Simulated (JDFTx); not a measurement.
## WB2: 7 runs along one coordinate

System: WB2 (3 atoms in the cell).
Method: Kohn-Sham DFT of a periodic cell, PBE, PseudoDojo-SR-PBE-0.5-standard, no spin polarisation (JDFTx 1.7.0 (patched build)).

The 7 runs differ only in the geometry, by an even scaling of the cell at fixed fractional positions. The structure derives from an entry of the Crystallography Open Database.

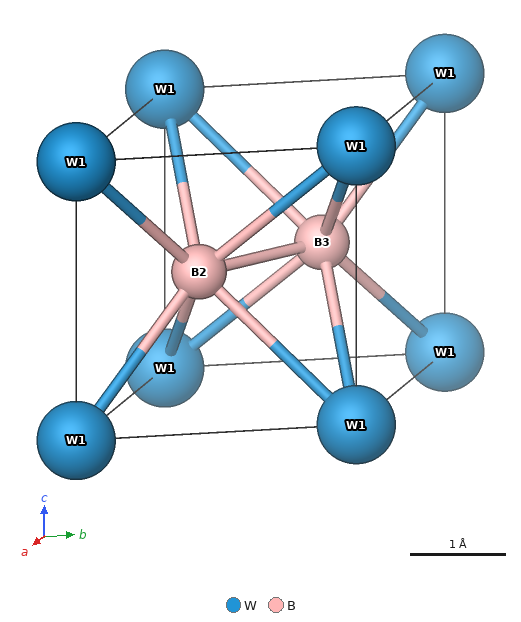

Figure 1. The structure of run 4 (ball-and-stick view of the cell of the calculation, seen slightly off an axis; atoms are numbered from 1 in the order of the input).

## Input of run 4
```
lattice \
    5.7069728964    -2.8534864482     0.0000000000 \
    0.0000000000     4.9423835069     0.0000000000 \
    0.0000000000     0.0000000000     5.7636646801
coords-type Lattice
ion W      0.0000000000     0.0000000000     0.0000000000 1
ion B      0.6666666667     0.3333333333     0.5000000000 1
ion B      0.3333333333     0.6666666667     0.5000000000 1

ion-species pseudo/W.upf
ion-species pseudo/B.upf
elec-cutoff 38 304
elec-ex-corr gga-PBE
kpoint-folding 10 10 9
elec-smearing Fermi 0.0018374661
elec-n-bands 16
electronic-SCF nIterations 100 energyDiffThreshold 1e-09
electronic-minimize nIterations 30 energyDiffThreshold 1e-7
forces-output-coords Cartesian

dump-name run.$VAR
dump End Ecomponents EigStats BandEigs Kpoints Forces Stress
```

Command:
```bash
jdftx -c 1 -i B2W.in -o B2W.out
```

Lattice vectors (Å) and fractional positions of run 4:
```
   3.020000    0.000000    0.000000
  -1.510000    2.615397    0.000000
   0.000000    0.000000    3.050000
W   0.000000  0.000000  0.000000
B   0.666667  0.333333  0.500000
B   0.333333  0.666667  0.500000
```

Run 3 differs from it as follows:
```diff
-    5.7069728964    -2.8534864482     0.0000000000 \
-    0.0000000000     4.9423835069     0.0000000000 \
-    0.0000000000     0.0000000000     5.7636646801
+    5.6686699107    -2.8343349555     0.0000000000 \
+    0.0000000000     4.9092121484     0.0000000000 \
+    0.0000000000     0.0000000000     5.7249812013
```

## Results, with one run withheld

```tsv
run	volume per atom (Å³)	free energy per atom, from the lowest run given (meV)	pressure (GPa)
1	7.548	235.30	70.62
2	7.709	170.48	58.56
3	7.870	?	?
4	8.030	74.42	37.62
5	8.191	41.18	28.54
6	8.351	16.63	20.28
7	8.512	0.00	12.75
```

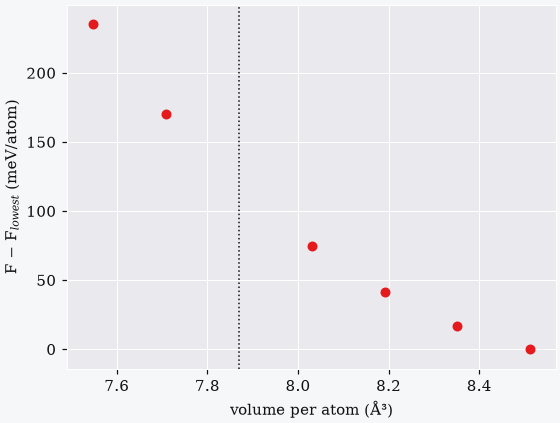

Figure 2. Free energy per atom of the runs given; the dotted line marks run 3.

Fit the runs given and predict run 3.

A cubic polynomial in V^(−2/3) (the Birch–Murnaghan form), fitted to the 6 runs given, misses them by at most 0.06 meV per atom. With x = V^(−2/3) − 0.24907 Å⁻², it reads F = 71.009 + 11169 x + 3.737e+05 x² − 1.3787e+05 x³ (meV per atom). At run 3 it gives 117.10 meV per atom, and the run itself gives 117.20. The slope of the fit gives a pressure −dF/dV of 47.72 GPa there, and the run prints 47.59 GPa. The two needn't agree exactly: the fit is approximate, and the printed stress carries an error of its own. The fit has no minimum inside this range.

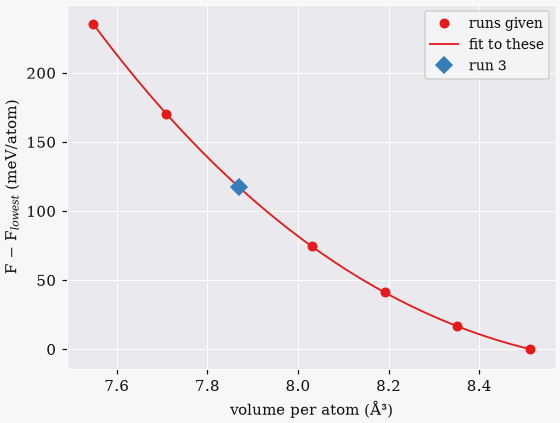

Figure 3. The fit and the withheld run.

## Some lines of the output (run 3)
```
[...]
unit cell volume = 159.319
     Etot =      -74.7071229169823994
        F =      -74.7074590541743646
	HOMO-LUMO gap: +0.000988
	Optical gap  : +0.016970 at state 15 ( [ +0.000000 +0.300000 +0.000000 ] spin 0 )
```

Notes: Spin–orbit coupling is left out, which matters for W.

Run times: 7 timed runs behind this (PBE equation of state; inputs of 3 atoms) took 54 to 88 s of wall time each (median 55 s), on one thread of Arm Neoverse V2. The hosts were shared with other jobs.
